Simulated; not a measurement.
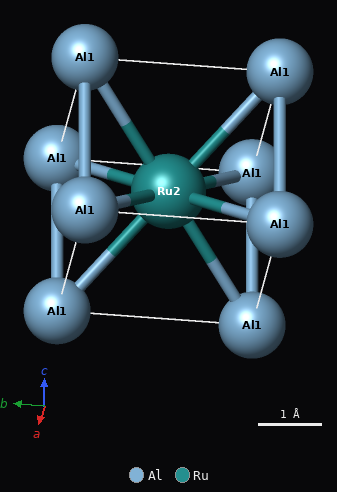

Fig. 1: The input geometry of the first run (ball-and-stick view of the cell of the calculation, seen at an oblique angle; atoms are numbered from 1 in the order of the input). An atom can appear more than once, as a periodic image.

# What a change does: single-point calculation on AlRu

System: AlRu (P4/mmm, 2 atoms in the cell).
Method of the first run: DFT r2SCAN, scalar-relativistic, plane waves, PAW, no spin polarisation.

The structure derives from an entry of the Crystallography Open Database. Text and figures count atoms from 1; the logs count them from 0 in places.

Input file, the first run:
```yaml
crystal:
  lattice:
    - [3.14118, 0.0, 0.0]
    - [0.0, 3.14118, 0.0]
    - [0.0, 0.0, 2.84202]
  atoms:
    - { symbol: Al, position: [0.0, 0.0, 0.0] }
    - { symbol: Ru, position: [0.5, 0.5, 0.5] }
basis:
  ecutwfc: 500
kpoints:
  mp_grid: { grid: [16, 16, 16] }
hamiltonian:
  xc: r2scan
scf:
  occupations: { method: gaussian, width: 0.15 }
output:
  forces: true
  stress: true
  eigenvalues: true
```

Launched with:
```bash
dft run input.yaml --threads 1 --pin off --max-ram 2560MiB --backend cpu --events-out ev --progress --plain --runs-dir out
```

Hardware: 1 thread of Arm Neoverse V2, 24 GiB of memory available, shared host.

Output, shortened to warnings, some set-up lines, iterations and results (the first run):
```
Basis set: ecut = 500 eV, 719 PW (Γ), exchange–correlation on 96×96×96 points (64 copies of the dense FFT grid, shifted against one another)
Symmetry: 16 space group operations
k-points: 405 of 4096
Initial density: superposition of atomic densities (neutral atoms: chi_scale 0, normalization atom), corrected by the library's trained network
[...]
SCF iter   1: F=—  HF=-6432.379296 eV  |F-HF|=—  |Δ(HF+E_count)|=         —  Δρ=7.53e-3  dr2=7.57e-3  dr2_τ=1.91e-2  ethr=1.77e-3  ⟨swp⟩=4.9  Hψ=29252  notcnv=0
SCF iter   2: F=—  HF=-6432.396014 eV  |F-HF|=—  |Δ(HF+E_count)|=   1.67e-2  Δρ=4.32e-3  dr2=3.34e-3  dr2_τ=7.87e-5  ethr=3.99e-5  ⟨swp⟩=2.1  Hψ=12510  notcnv=0
SCF iter   3: F=—  HF=-6432.396992 eV  |F-HF|=—  |Δ(HF+E_count)|=   9.79e-4  Δρ=4.48e-3  dr2=8.17e-3  dr2_τ=5.83e-4  ethr=1.76e-5  ⟨swp⟩=2.0  Hψ=7805  notcnv=0
SCF iter   4: F=—  HF=-6432.395256 eV  |F-HF|=—  |Δ(HF+E_count)|=   1.74e-3  Δρ=5.32e-4  dr2=3.43e-5  dr2_τ=9.50e-6  ethr=1.76e-5  ⟨swp⟩=2.6  Hψ=9039  notcnv=0
SCF iter   5: F=—  HF=-6432.395263 eV  |F-HF|=—  |Δ(HF+E_count)|=   7.63e-6  Δρ=1.88e-4  dr2=9.43e-6  dr2_τ=5.93e-7  ethr=1.81e-7  ⟨swp⟩=2.6  Hψ=9805  notcnv=0
SCF iter   6: F=-6432.395263 eV  HF=-6432.395263 eV  |F-HF|=2.22e-8  |Δ(HF+E_count)|=   1.42e-7  Δρ=2.43e-5  dr2=5.73e-8  dr2_τ=1.03e-8  ethr=5.26e-10  ⟨swp⟩=3.8  Hψ=24170  …
SCF 1 converged in 6 iterations: F = -6432.395263 eV  dr2 = 5.73e-8
SCF converged after 6 iterations
Free energy (F): -6432.395263 eV
Harris-Foulkes:  -6432.395263 eV  (|F-HF|=2.22e-8)
Internal energy: -6432.378289 eV  (E = F + TS)
E sigma→0 (E₀):  -6432.386776 eV
Entropy (-TS):   -0.016974 eV (-8.487 meV/atom)
Fermi energy:    15.183834 eV
--- Per-component energies (eV) ---
  E_band       = -151.288214
  E_kinetic    = 540.775754
  E_local      = -1849.707773  (includes V_loc(G=0)·N_el)
  E_nonlocal   = 353.657327
  E_hartree    = 658.295032
  E_xc         = -221.824104
  E_vxc        = -299.851706  (∫ρ·V_xc dr)
  E_paw        = -3953.001722  (= ΣΔE_a)
  E_vpaw       = -233.269057  (= ΣTr[D̂ρ^β])
  E_aug_tail   = 0.000083  (compensation charges beyond the density's cutoff)
  E_vtau       = 20.523406  (kinetic-family band-sum trace: ∫τ·v_τ [+ j·A + Jᵃ·Aᵃ] dr)
  E_ewald      = -1960.201822
  E_core_change = -0.371064  (= ΣΔE_core)
  E_smearing   = -0.016974  (= −TS)
  E_closure    = -0.000000  (closes the sum)
  Σ components = -6432.395263   (vs F -6432.395263, Δ=0.00e0)
--- Forces (eV/Å), atoms counted from 1 ---
  atom   1  Al     0.00000000     0.00000000     0.00000000
  atom   2  Ru     0.00000000     0.00000000     0.00000000
  max |Σ_I F_I| component: 0.00e0 eV/Å
--- Stress (GPa, compression-positive) ---
      -15.900251       0.000000       0.000000
        0.000000     -15.900251       0.000000
        0.000000       0.000000       2.743236
  P = ⅓ Tr σ = -9.6858 GPa (-96.858 kbar)
```

The second run used a changed input.

The two runs side by side:

| quantity | the first run | the second run |
| --- | --- | --- |
| outcome | converged | converged |
| free energy per atom (eV) | −3216.1976 | −3216.0805 |
| energy per atom, smearing taken to zero (eV) | −3216.1934 | −3216.0751 |
| gap on the mesh (eV) | 0.00 | 0.00 |
| pressure (GPa) | −9.69 | −24.37 |
| volume per atom (Å³) | 14.02 | 15.50 |
| largest force (eV/Å) | 0.000 | 0.000 |
| SCF iterations | 6 | 6 |
| irreducible k-points | 405 | 165 |
| plane waves at Γ | 719 | 751 |
| wall time (shared host) | 19 s | 6.6 s |

Which change of the input explains these differences?

The change (lines with − go, lines with + come):
```diff
-    - [0.0, 0.0, 2.84202]
+    - [0.0, 0.0, 3.14118]
```

With the same functional and potentials, the second run lies 117.2 meV per atom higher. The pressure goes from −9.69 to −24.37 GPa. The volume per atom goes from 14.02 to 15.50 Å³. The number of SCF iterations is the same. The irreducible k-points go from 405 to 165. The plane waves at Γ go from 719 to 751. On the same kind of shared host the second run took about 0.35 times as long.

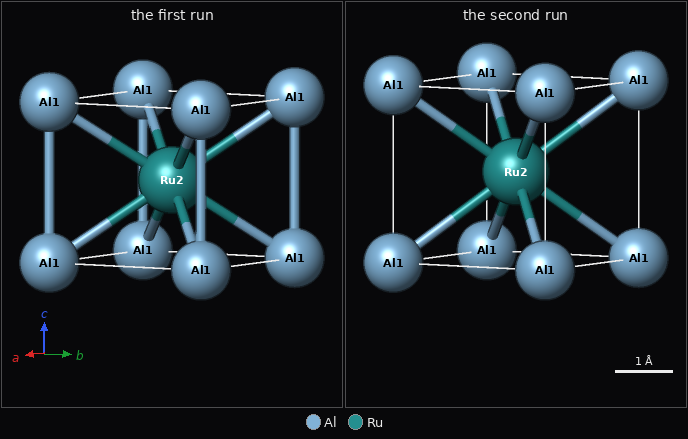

Fig. 2: The two input geometries at one scale (ball-and-stick view of the cell of the calculation, seen at an oblique angle). No atom moves by more than 0.005 Å relative to the cell. The drawn cell changes as follows: a = b stay at 3.141 Å, c 2.842 → 3.141 Å (+10.5 %); the volume changes by +10.5 %. Among the contacts that change: Ru2–Ru2 2.842 → 3.141 Å, Al1–Al1 2.842 → 3.141 Å, Al1–Ru2 2.637 → 2.720 Å.

Output, shortened to warnings, some set-up lines, iterations and results (the second run):
```
Basis set: ecut = 500 eV, 751 PW (Γ), exchange–correlation on 96×96×96 points (64 copies of the dense FFT grid, shifted against one another)
Symmetry: 48 space group operations
k-points: 165 of 4096
Initial density: superposition of atomic densities (neutral atoms: chi_scale 0, normalization atom), corrected by the library's trained network
[...]
SCF iter   1: F=—  HF=-6432.147631 eV  |F-HF|=—  |Δ(HF+E_count)|=         —  Δρ=7.13e-3  dr2=8.77e-3  dr2_τ=1.71e-2  ethr=1.77e-3  ⟨swp⟩=4.8  Hψ=11372  notcnv=0
SCF iter   2: F=—  HF=-6432.161981 eV  |F-HF|=—  |Δ(HF+E_count)|=   1.43e-2  Δρ=4.14e-3  dr2=4.11e-3  dr2_τ=9.55e-5  ethr=4.62e-5  ⟨swp⟩=2.2  Hψ=4993  notcnv=0
SCF iter   3: F=—  HF=-6432.162931 eV  |F-HF|=—  |Δ(HF+E_count)|=   9.50e-4  Δρ=4.64e-3  dr2=1.01e-2  dr2_τ=6.84e-4  ethr=2.16e-5  ⟨swp⟩=2.0  Hψ=3168  notcnv=0  recentre
SCF iter   4: F=—  HF=-6432.160956 eV  |F-HF|=—  |Δ(HF+E_count)|=   1.98e-3  Δρ=5.40e-4  dr2=8.13e-5  dr2_τ=6.00e-6  ethr=2.16e-5  ⟨swp⟩=2.1  Hψ=3167  notcnv=0
SCF iter   5: F=—  HF=-6432.160953 eV  |F-HF|=—  |Δ(HF+E_count)|=   2.75e-6  Δρ=1.78e-4  dr2=9.74e-6  dr2_τ=6.01e-7  ethr=4.28e-7  ⟨swp⟩=2.3  Hψ=3423  notcnv=0
SCF iter   6: F=-6432.160952 eV  HF=-6432.160952 eV  |F-HF|=1.67e-9  |Δ(HF+E_count)|=   8.32e-7  Δρ=1.28e-5  dr2=3.47e-8  dr2_τ=7.20e-9  ethr=5.26e-10  ⟨swp⟩=4.3  Hψ=10781  …
SCF 1 converged in 6 iterations: F = -6432.160952 eV  dr2 = 3.47e-8
SCF converged after 6 iterations
Free energy (F): -6432.160952 eV
Harris-Foulkes:  -6432.160952 eV  (|F-HF|=1.67e-9)
Internal energy: -6432.139393 eV  (E = F + TS)
E sigma→0 (E₀):  -6432.150173 eV
Entropy (-TS):   -0.021559 eV (-10.779 meV/atom)
Fermi energy:    13.312720 eV
--- Per-component energies (eV) ---
  E_band       = -181.856174
  E_kinetic    = 535.996254
  E_local      = -1935.888331  (includes V_loc(G=0)·N_el)
  E_nonlocal   = 353.242676
  E_hartree    = 687.069510
  E_xc         = -219.713222
  E_vxc        = -296.830130  (∫ρ·V_xc dr)
  E_paw        = -3952.643135  (= ΣΔE_a)
  E_vpaw       = -232.897955  (= ΣTr[D̂ρ^β])
  E_aug_tail   = 0.000086  (compensation charges beyond the density's cutoff)
  E_vtau       = 20.381891  (kinetic-family band-sum trace: ∫τ·v_τ [+ j·A + Jᵃ·Aᵃ] dr)
  E_ewald      = -1899.832167
  E_core_change = -0.371064  (= ΣΔE_core)
  E_smearing   = -0.021559  (= −TS)
  E_closure    = -0.000000  (closes the sum)
  Σ components = -6432.160952   (vs F -6432.160952, Δ=0.00e0)
--- Forces (eV/Å), atoms counted from 1 ---
  atom   1  Al     0.00000000     0.00000000    -0.00000000
  atom   2  Ru     0.00000000     0.00000000     0.00000000
  max |Σ_I F_I| component: 3.17e-29 eV/Å
--- Stress (GPa, compression-positive) ---
      -24.366449       0.000000       0.000000
        0.000000     -24.366449       0.000000
        0.000000       0.000000     -24.366449
  P = ⅓ Tr σ = -24.3664 GPa (-243.664 kbar)
```

For the second run: The cell is under a tension of 24 GPa at this level, so it is not at its equilibrium volume.
